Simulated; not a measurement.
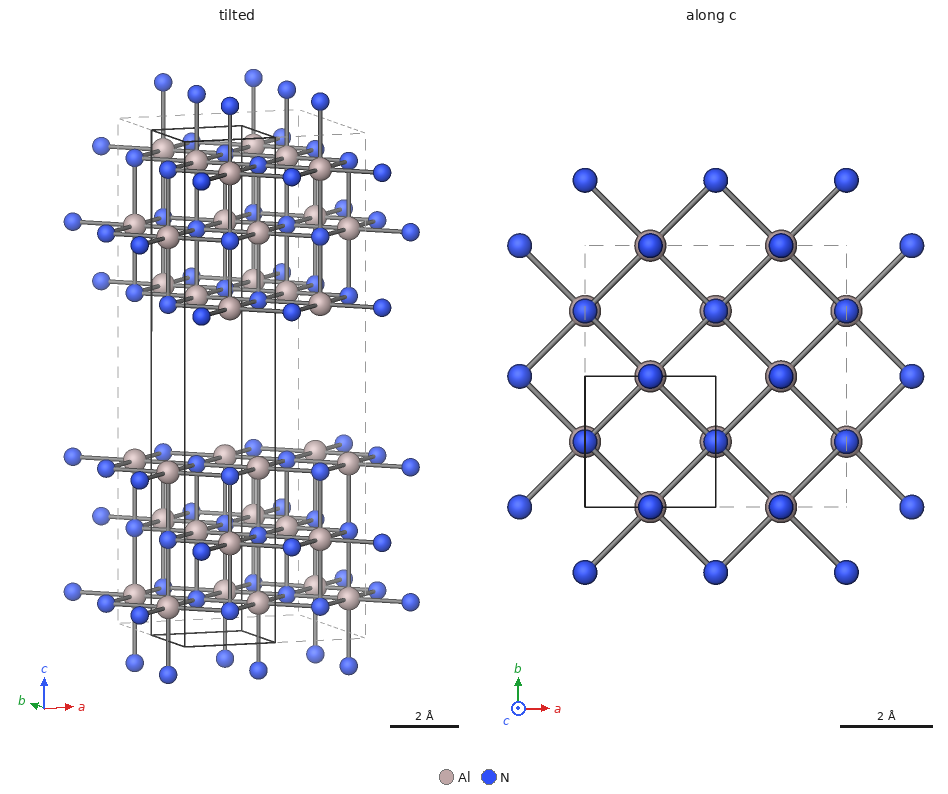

The figure gives a ball-and-stick picture of the atoms, viewed slightly off an axis and along the c axis. A block of 2×2×1 cells is shown, with one conventional unit cell in solid outline. Some neighbours outside the box are added. Cell: a = 2.860 Å, b = 2.860 Å, c = 15.136 Å, α = 90.00°, β = 90.00°, γ = 90.00°.

The structure is one of AlN. It belongs to space group P4/nmm (No. 129) and has a primitive tetragonal lattice. It has 12 atoms to the cell (6 Al, 6 N). Al takes three kinds of site: 2c with five N in a square pyramidal arrangement at about 2.0 Å; 2c with six N in an octahedral arrangement at about 2.0 Å; 2c with six N in an octahedral arrangement at about 2.0 Å. N takes three kinds of site: 2c with five Al in a square pyramidal arrangement at about 2.0 Å; 2c with six Al in an octahedral arrangement at about 2.0 Å; 2c with six Al in an octahedral arrangement at about 2.0 Å. The contacts within bonding distance build AlN layers parallel to (001).

Its origin is a structure listed in the Materials Project. The crystal was then opened or pressed together across a cut. It went into a calculation with the program.

At this level of theory the cell isn't at rest (stretched, at -5 GPa and forces up to 0.9 eV/Å), so its distances can differ from those at equilibrium, the more so the softer the solid.

Time and hardware: the PBEsol single point behind this (12 atoms in its input) took 5 s (wall time) on 2 threads of Arm Neoverse V2, with a peak memory of 0.41 GiB. Command: `dft run input.yaml --threads 2 --pin off --max-ram 5120MiB --backend cpu --events-out ev --progress --plain --runs-dir out`. The host was shared, and the program was a development build.
